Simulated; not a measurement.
Consider YCu.

Input file:

```
crystal:
  lattice:
    - [3.45811539, 0.0, 0.0]
    - [0.0, 3.45811539, 0.0]
    - [0.0, 0.0, 3.45811539]
  atoms:
    - { symbol: "Y", position: [0.0, 0.0, 0.0] }
    - { symbol: Cu, position: [0.5, 0.5, 0.5] }
basis:
  ecutwfc: 500
kpoints:
  mp_grid: { grid: [12, 12, 12] }
hamiltonian:
  xc: r2scan
scf:
  occupations: { method: gaussian, width: 0.1 }
output:
  forces: true
  stress: true
  eigenvalues: true
  write_density: true
  write_potential: true
  elf: true
  volumetric_format: npy
relax:
  adjacent_minimum: "off"
  f_tol: 0.005
  max_steps: 80
  cell: { stress_tol: 0.05 }
```

Run with:

```sh
dft run input.yaml --threads 1 --pin off --max-ram 2560MiB --backend cpu --events-out ev --progress --plain --runs-dir out
```

Below, planes, directions and counts refer to the conventional cell (a = 3.46 Å, b = 3.46 Å, c = 3.46 Å, α = 90.00°, β = 90.00°, γ = 90.00°).

The fields are those of the relaxed geometry.

Space group Pm-3m; a cell that goes back to a database of computed crystals (as listed there, or changed since), not necessarily the ambient phase; computed without spin polarisation.

Level of theory: DFT r2SCAN, scalar-relativistic, plane waves, PAW.

**What will maps of the valence pseudo-density and electron localisation function show?**

Y–Cu (3.00 Å): ρ is about 0.16 e/Å³ halfway; the ELF is about 0.20 at the midpoint: no localised pair shows between them.

**Does the calculation give a band gap?**

It is metallic or semimetallic at this level of theory: no gap opens.

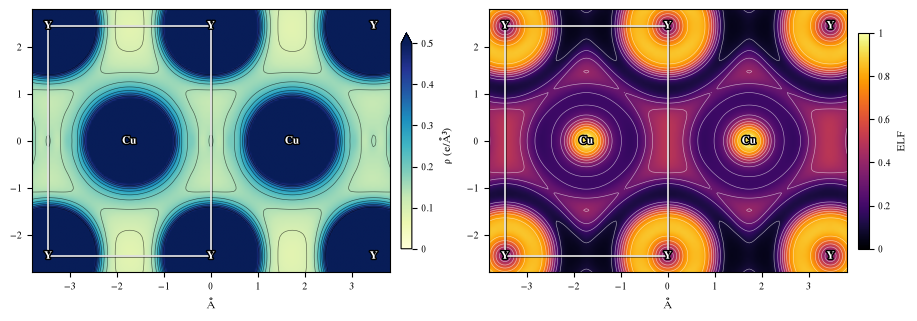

Computed valence pseudo-density and electron localisation function on the (101̄) plane of the conventional cell, in this order. 

In a PAW calculation such maps are meaningful between the atoms, not at the nuclei.

Cost: a run of the r2SCAN cell relaxation behind this (2 atoms in its input) took 44 s (wall time) on one thread of Arm Neoverse V1. The host was shared with other jobs. The program was a development build.
